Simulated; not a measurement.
Geometry relaxation, with input and output: CdO (part 3 of 3)

Continued. System: CdO (2 atoms in the cell). Method: DFT PBE, scalar-relativistic, plane waves, PAW, spin-polarised; cutoff 420 eV, 1×1×28 k-mesh, Gaussian smearing of 0.05 eV, collinear spins. The structure derives from an entry of the Crystallography Open Database. It belongs to a series of runs on one base structure; here: strip chain of atoms.

Geometry of the input (Å; fractional positions):
```
10.9000  0.0000  0.0000
0.0000  9.3000  0.0000
0.0000  0.0000  2.2742
Cd 0.4114  0.5000  0.0000
O  0.5886  0.5000  0.5000
```

**Output, continued**
```
--- Forces (eV/Å), atoms counted from 1 ---
  atom   1  Cd    -0.00066452    -0.00000000     0.00000000
  atom   2  O      0.00066351     0.00000000    -0.00000000
  max |Σ_I F_I| component: 1.01e-6 eV/Å
--- Stress (GPa, compression-positive) ---
       -0.002552      -0.000000      -0.000000
       -0.000000       0.002440      -0.000000
       -0.000000      -0.000000       0.016393
  P = ⅓ Tr σ = 0.0054 GPa (0.054 kbar)
--- Band table (eV; the first three rows and the last of 30) ---
  k-point 0 ↑: bands = ["-105.3023", "-66.4143", "-66.4062", "-66.2968", "-20.7839", "-11.4173", "-11.2209", "-11.2187", "-11.0821", "-10.4235", "-6.2289", "-5.3226", "-5.2895", "-2.1562", "0.6871", "0.8081", "1.0939", "1.8170"]
  k-point 1 ↑: bands = ["-105.3023", "-66.4143", "-66.4062", "-66.2968", "-20.7765", "-11.4316", "-11.2203", "-11.2187", "-11.0867", "-10.4324", "-6.2561", "-5.3116", "-5.2761", "-2.1093", "0.6970", "0.8135", "1.1079", "1.8301"]
  k-point 2 ↑: bands = ["-105.3023", "-66.4143", "-66.4062", "-66.2968", "-20.7547", "-11.4731", "-11.2189", "-11.2188", "-11.1002", "-10.4597", "-6.3301", "-5.2801", "-5.2366", "-1.9759", "0.7264", "0.8295", "1.1501", "1.8693"]
  k-point 14 ↓: bands = ["-105.3023", "-66.4142", "-66.4061", "-66.2982", "-20.1114", "-12.6563", "-11.4333", "-11.2792", "-11.2003", "-11.2002", "-6.9168", "-4.4497", "-4.1385", "0.2822", "1.1869", "2.2761", "2.3578", "3.7489"]
--- Relaxed structure (22 steps of the walk, 22 accepted, 3 SCFs on fresh bases) ---
  F+E_penalty+E_count = -8820.03359339 eV   max|allowed force component| = 6.640e-4 eV/Å   (the final SCF, on the basis selected at the relaxed cell)
  cell:  # Å, volume = 388.5718 Å³
    - [10.9, 9.407308778838941e-127, -2.295465066577573e-127]
    - [8.026419416807537e-127, 9.3, -2.5437064287332783e-127]
    - [-4.789268872783195e-128, -6.220267595579291e-128, 3.833203393084533]
  atoms:
    - { symbol: Cd, position: [0.4836046628333228, 0.5, -1.0250665447337477e-143] }
    - { symbol: O, position: [0.5163953371666771, 0.5, 0.49999999999999994] }
--- Löwdin populations: 2 sites ---
  site symbol       q [e]    m [muB]
     0     Cd     18.6186     0.0000
     1      O      7.1752    -0.0000
  spilling = 0.007933 (of n_electrons = 26.000000)
```

**Trajectory as extended XYZ (Å, eV, eV/Å), 25 frames, from step=1 to step=25**
```
2
Lattice="10.9000 0.0000 0.0000 0.0000 9.3000 0.0000 0.0000 0.0000 2.2742" Properties=species:S:1:pos:R:3:forces:R:3 step=1 energy=-8817.00881 pressure_GPa=2.24
Cd    4.4845    4.6500    0.0000    0.7127   0.0000   0.0000
O     6.4155    4.6500    1.1371   -0.7127   0.0000   0.0000
2
Lattice="10.9000 0.0000 0.0000 0.0000 9.3000 0.0000 0.0000 0.0000 2.3849" Properties=species:S:1:pos:R:3:forces:R:3 step=2 energy=-8817.48912 pressure_GPa=1.18
Cd    4.5249    4.6500    0.0000    0.7633   0.0000   0.0000
O     6.3751    4.6500    1.1925   -0.7633   0.0000   0.0000
2
Lattice="10.9000 0.0000 0.0000 0.0000 9.3000 0.0000 0.0000 0.0000 2.4952" Properties=species:S:1:pos:R:3:forces:R:3 step=3 energy=-8817.76932 pressure_GPa=1.93
Cd    4.6630    4.6500    0.0000   -1.1895   0.0000   0.0000
O     6.2370    4.6500    1.2476    1.1894   0.0000   0.0000
2
Lattice="10.9000 0.0000 0.0000 0.0000 9.3000 0.0000 0.0000 0.0000 2.6061" Properties=species:S:1:pos:R:3:forces:R:3 step=4 energy=-8818.02005 pressure_GPa=0.63
Cd    4.6476    4.6500    0.0000    0.0373   0.0000   0.0000
O     6.2524    4.6500    1.3031   -0.0373   0.0000   0.0000
2
Lattice="10.9000 0.0000 0.0000 0.0000 9.3000 0.0000 0.0000 0.0000 2.7147" Properties=species:S:1:pos:R:3:forces:R:3 step=5 energy=-8818.12793 pressure_GPa=0.28
Cd    4.6845    4.6500    0.0000    0.0193   0.0000   0.0000
O     6.2155    4.6500    1.3574   -0.0193   0.0000   0.0000
2
Lattice="10.9000 0.0000 0.0000 0.0000 9.3000 0.0000 0.0000 0.0000 2.8284" Properties=species:S:1:pos:R:3:forces:R:3 step=6 energy=-8818.17854 pressure_GPa=-0.18
Cd    4.7184    4.6500    0.0000    0.1421   0.0000   0.0000
O     6.1816    4.6500    1.4142   -0.1421   0.0000   0.0000
2
Lattice="10.9000 0.0000 0.0000 0.0000 9.3000 0.0000 0.0000 0.0000 2.8580" Properties=species:S:1:pos:R:3:forces:R:3 step=7 energy=-8818.18104 pressure_GPa=-0.21
Cd    4.7342    4.6500    0.0000    0.0408   0.0000   0.0000
O     6.1658    4.6500    1.4290   -0.0408   0.0000   0.0000
2
Lattice="10.9000 0.0000 0.0000 0.0000 9.3000 0.0000 0.0000 0.0000 2.8594" Properties=species:S:1:pos:R:3:forces:R:3 step=8 energy=-8818.18108 pressure_GPa=-0.19
Cd    4.7367    4.6500    0.0000   -0.0026   0.0000   0.0000
O     6.1633    4.6500    1.4297    0.0026   0.0000   0.0000
2
Lattice="10.9000 0.0000 0.0000 0.0000 9.3000 0.0000 0.0000 0.0000 2.8594" Properties=species:S:1:pos:R:3:forces:R:3 step=9 energy=-8818.41461 pressure_GPa=0.69
Cd    4.7367    4.6500    0.0000    0.0292   0.0000   0.0000
O     6.1633    4.6500    1.4297   -0.0292   0.0000   0.0000
2
Lattice="10.9000 0.0000 0.0000 0.0000 9.3000 0.0000 0.0000 0.0000 2.9704" Properties=species:S:1:pos:R:3:forces:R:3 step=10 energy=-8818.57897 pressure_GPa=0.84
Cd    4.7799    4.6500    0.0000    0.1010   0.0000   0.0000
O     6.1201    4.6500    1.4852   -0.1010   0.0000   0.0000
2
Lattice="10.9000 0.0000 0.0000 0.0000 9.3000 0.0000 0.0000 0.0000 3.0812" Properties=species:S:1:pos:R:3:forces:R:3 step=11 energy=-8818.79280 pressure_GPa=0.94
Cd    4.8234    4.6500    0.0000    0.2213   0.0000   0.0000
O     6.0766    4.6500    1.5406   -0.2213   0.0000   0.0000
2
Lattice="10.9000 0.0000 0.0000 0.0000 9.3000 0.0000 0.0000 0.0000 3.1918" Properties=species:S:1:pos:R:3:forces:R:3 step=12 energy=-8819.00913 pressure_GPa=0.91
Cd    4.8717    4.6500    0.0000    0.1817   0.0000   0.0000
O     6.0283    4.6500    1.5959   -0.1817   0.0000   0.0000
2
Lattice="10.9000 0.0000 0.0000 0.0000 9.3000 0.0000 0.0000 0.0000 3.3025" Properties=species:S:1:pos:R:3:forces:R:3 step=13 energy=-8819.21201 pressure_GPa=0.77
Cd    4.9216    4.6500    0.0000    0.2735   0.0000   0.0000
O     5.9784    4.6500    1.6512   -0.2735   0.0000   0.0000
2
Lattice="10.9000 0.0000 0.0000 0.0000 9.3000 0.0000 0.0000 0.0000 3.4128" Properties=species:S:1:pos:R:3:forces:R:3 step=14 energy=-8819.40082 pressure_GPa=0.60
Cd    4.9829    4.6500    0.0000    0.3081   0.0000   0.0000
O     5.9171    4.6500    1.7064   -0.3081   0.0000   0.0000
2
Lattice="10.9000 0.0000 0.0000 0.0000 9.3000 0.0000 0.0000 0.0000 3.5231" Properties=species:S:1:pos:R:3:forces:R:3 step=15 energy=-8819.56057 pressure_GPa=0.35
Cd    5.0553    4.6500    0.0000    0.2946   0.0000   0.0000
O     5.8447    4.6500    1.7615   -0.2946   0.0000   0.0000
2
Lattice="10.9000 0.0000 0.0000 0.0000 9.3000 0.0000 0.0000 0.0000 3.6368" Properties=species:S:1:pos:R:3:forces:R:3 step=16 energy=-8819.66488 pressure_GPa=0.05
Cd    5.1559    4.6500    0.0000    0.0869   0.0000   0.0000
O     5.7441    4.6500    1.8184   -0.0869   0.0000   0.0000
2
Lattice="10.9000 0.0000 0.0000 0.0000 9.3000 0.0000 0.0000 0.0000 3.7109" Properties=species:S:1:pos:R:3:forces:R:3 step=17 energy=-8819.66739 pressure_GPa=-0.38
Cd    5.2049    4.6500    0.0000    0.0893   0.0000   0.0000
O     5.6951    4.6500    1.8555   -0.0893   0.0000   0.0000
2
Lattice="10.9000 0.0000 0.0000 0.0000 9.3000 0.0000 0.0000 0.0000 3.6851" Properties=species:S:1:pos:R:3:forces:R:3 step=18 energy=-8819.67401 pressure_GPa=-0.13
Cd    5.2052    4.6500    0.0000   -0.0205   0.0000   0.0000
O     5.6948    4.6500    1.8426    0.0205   0.0000   0.0000
2
Lattice="10.9000 0.0000 0.0000 0.0000 9.3000 0.0000 0.0000 0.0000 3.6833" Properties=species:S:1:pos:R:3:forces:R:3 step=19 energy=-8819.67419 pressure_GPa=-0.14
Cd    5.2002    4.6500    0.0000    0.0025   0.0000   0.0000
O     5.6998    4.6500    1.8417   -0.0025   0.0000   0.0000
2
Lattice="10.9000 0.0000 0.0000 0.0000 9.3000 0.0000 0.0000 0.0000 3.6833" Properties=species:S:1:pos:R:3:forces:R:3 step=20 energy=-8819.95171 pressure_GPa=0.63
Cd    5.2002    4.6500    0.0000   -0.1073   0.0000   0.0000
O     5.6998    4.6500    1.8417    0.1073   0.0000   0.0000
2
Lattice="10.9000 0.0000 0.0000 0.0000 9.3000 0.0000 0.0000 0.0000 3.7714" Properties=species:S:1:pos:R:3:forces:R:3 step=21 energy=-8820.01714 pressure_GPa=0.24
Cd    5.2362    4.6500    0.0000   -0.0032   0.0000   0.0000
O     5.6638    4.6500    1.8857    0.0032   0.0000   0.0000
2
Lattice="10.9000 0.0000 0.0000 0.0000 9.3000 0.0000 0.0000 0.0000 3.8495" Properties=species:S:1:pos:R:3:forces:R:3 step=22 energy=-8820.02400 pressure_GPa=0.01
Cd    5.3170    4.6500    0.0000   -0.0873   0.0000   0.0000
O     5.5830    4.6500    1.9247    0.0873   0.0000   0.0000
2
Lattice="10.9000 0.0000 0.0000 0.0000 9.3000 0.0000 0.0000 0.0000 3.8311" Properties=species:S:1:pos:R:3:forces:R:3 step=23 energy=-8820.02839 pressure_GPa=0.04
Cd    5.2840    4.6500    0.0000   -0.0449   0.0000   0.0000
O     5.6160    4.6500    1.9156    0.0449   0.0000   0.0000
2
Lattice="10.9000 0.0000 0.0000 0.0000 9.3000 0.0000 0.0000 0.0000 3.8332" Properties=species:S:1:pos:R:3:forces:R:3 step=24 energy=-8820.02899 pressure_GPa=0.00
Cd    5.2713    4.6500    0.0000   -0.0003   0.0000   0.0000
O     5.6287    4.6500    1.9166    0.0003   0.0000   0.0000
2
Lattice="10.9000 0.0000 0.0000 0.0000 9.3000 0.0000 0.0000 0.0000 3.8332" Properties=species:S:1:pos:R:3:forces:R:3 step=25 energy=-8820.03359 pressure_GPa=0.01
Cd    5.2713    4.6500    0.0000   -0.0007   0.0000   0.0000
O     5.6287    4.6500    1.9166    0.0007   0.0000   0.0000
```

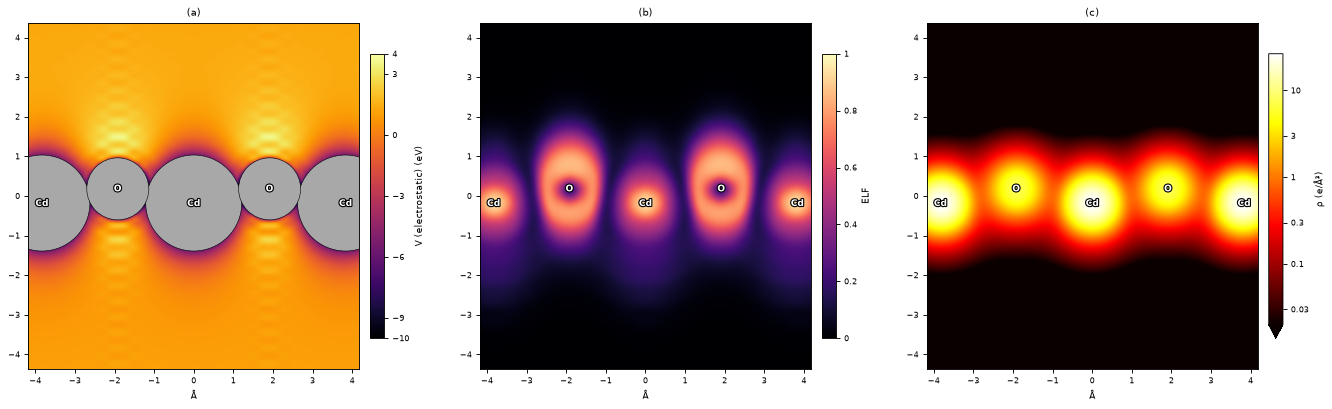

**Figure 1.** (a) electrostatic potential (local pseudopotential plus Hartree) felt by an electron; (b) ELF; (c) valence pseudo-density on the (010) plane of the calculation cell, a cut from vacuum to vacuum. Grey discs, where drawn, cover atomic cores. The section cuts through Cd and O sites. Cd–O (1.95 Å): ρ is about 0.9 e/Å³ halfway; the ELF peaks at about 0.75 in the valence shell of O, 0.6 Å from its nucleus, and drops to about 0.15 between the two atoms. The density dies away to nearly zero in the vacuum. The strong features right at Cd lie inside the PAW spheres (semicore, d or f shells) and say nothing about bonding. In a PAW calculation such maps are meaningful between the atoms, not at the nuclei.

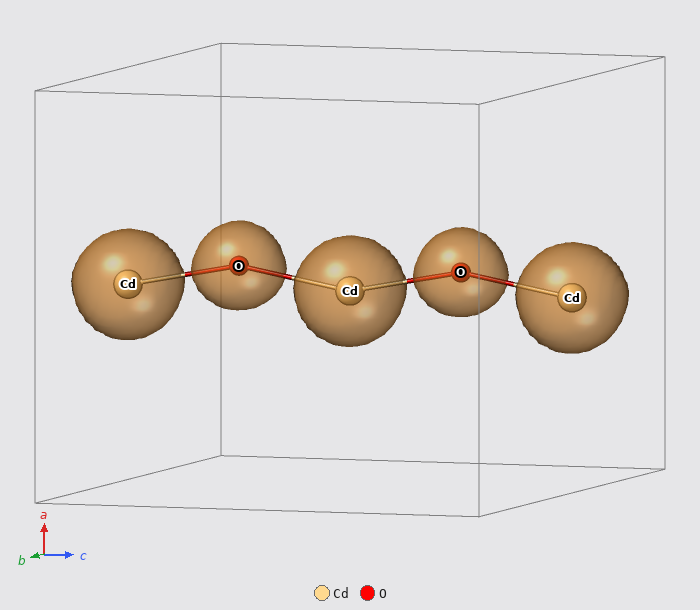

**Figure 2.** Isosurface of the valence pseudo-density at 1 e/Å³ (orange), seen from the side, at a tilt. Sticks mark near contacts. At this value the density breaks into separate islands; it holds about 80 % of the electrons treated as valence (semicore included). It is pinched off along the Cd–O (1.95 Å) contacts. On the grid the lowest density along these lines, outside the cores, is 0.85 e/Å³ (Cd–O, 1.95 Å).

**Summary**

| quantity | value |
| --- | --- |
| outcome | converged |
| electrons treated | 26 |
| free energy | −8820.0336 eV |
| Fermi energy | −3.147 eV |
| gap on the k-point mesh | 1.98 eV |
| net moment of the cell | 0.00 μB |
| integrated absolute moment | 0.00 μB |
| final volume | 388.57 Å³ |
| largest force (length of the vector) at the end | 0.001 eV/Å |
| wall time | 3.2 min (CPU time 6 min) |
| peak memory | 0.73 GiB |

The electronic state found may not be the lowest one. Notes on the run: a screening estimate came out negative during mixing; starting moments were lost or changed; the exchange-correlation potential is rough where the density is thin.

Hardware used: 2 threads of Intel Xeon Platinum 8488C (Sapphire Rapids). The host was shared with other jobs. The program was a development build.
